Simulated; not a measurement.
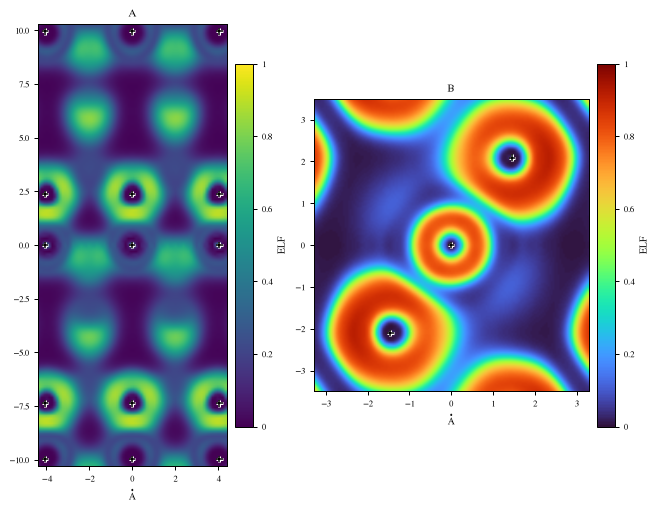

The ELF of 2 systems, each on a plane through atoms (crosses mark nuclei in the plane).

The calculation used an electronic-structure code, DFT PBEsol, scalar-relativistic, plane waves, PAW.

System 1: ZrS₂, the (110) plane of the conventional cell. Space group P-3m1.

```xyz
3
Lattice="3.6274 0.0000 0.0000 -1.8137 3.1414 0.0000 0.0000 0.0000 5.8808" Properties=species:S:1:pos:R:3 pbc="T T T"
Zr    0.0000    0.0000    0.0000
S     0.0000    2.0943    1.4531
S     1.8137    1.0471    4.4277
```

System 2: InGaP₂, the (010) plane of the conventional cell. Space group R3m; a cell that goes back to a database of computed crystals (as listed there, or changed since), not necessarily the ambient phase; computed pressure about −3 GPa in this cell.

```
In Ga P
1.0
     4.05474    0.00000    0.00000
    -2.02737    3.51151    0.00000
     0.00000    0.00000   19.90303
In Ga P
3 3 6
Direct
  0.33333 0.66667 0.16691
  0.00000 0.00000 0.50025
  0.66667 0.33333 0.83358
  0.00000 0.00000 0.00022
  0.66667 0.33333 0.33355
  0.33333 0.66667 0.66689
  0.00000 0.00000 0.11957
  0.66667 0.33333 0.45291
  0.33333 0.66667 0.78624
  0.33333 0.66667 0.29662
  0.00000 0.00000 0.62996
  0.66667 0.33333 0.96329
```

**Which map belongs to which system?**

Panel A is system 2, InGaP₂: the plane holds In, Ga and P. Ga–P (2.38 Å): the ELF peaks at about 0.90 between the atoms, as expected for localised, covalent bonding. Panel B is system 1, ZrS₂: the plane holds Zr and S. Zr–S (2.55 Å): the ELF peaks at about 0.85 in the valence shell of S, 0.8 Å from its nucleus, and is about 0.40 at the midpoint.

Run times: of two timed runs behind this (PBEsol single point; inputs of 3 to 4 atoms), the shorter took 39 s of wall time and the longer 42 s, on one thread of Intel Xeon Platinum 8375C (Ice Lake) or Intel Xeon at 2.5 GHz (Skylake/Cascade Lake). Launch command: `dft run input.yaml --threads 1 --pin off --max-ram 2560MiB --backend cpu --events-out ev --progress --plain --runs-dir out`. The hosts were shared with other jobs. The program was a development build.
